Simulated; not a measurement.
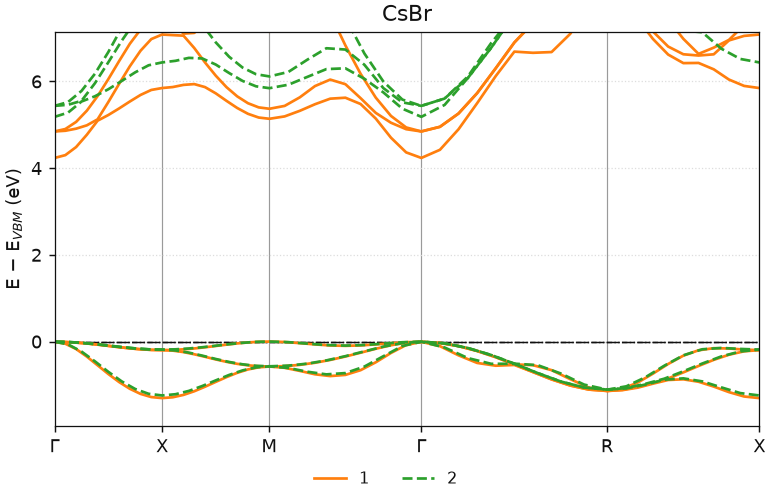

Band structures of CsCl-type CsBr, space group Pm-3m, 2 atoms in the cell (cubic a = 4.326 Å), by two methods on the same cell. Each is counted from its own valence-band top.

### Which curve is which? The methods: PBEsol, r2SCAN.

1 is PBEsol; 2 is r2SCAN. PBEsol gives a gap of 4.23 eV along the path and r2SCAN gives a gap of 5.18 eV along the path.

Settings. PBEsol: all-electron LAPW, inner shells corrected to Dirac's equation, no spin polarisation, no spin-orbit coupling, 6×6×6 k mesh, Fermi-Dirac smearing of 0.05 eV. r2SCAN: all-electron LAPW, no spin polarisation, no spin-orbit coupling, 6×6×6 k mesh, Fermi-Dirac smearing of 0.05 eV.

Bands are joined in order of energy. Spin-orbit coupling is left out, which matters for Cs and Br. LDA, GGA and most meta-GGA functionals understate gaps.

Timing: of two timed runs behind this (inputs of 2 atoms), the shorter needed 7.2 s of wall time and the longer 10 s, on one thread of Arm Neoverse V1 or Intel Xeon at 2.7 GHz. The hosts were shared with other jobs. The program was a development build.
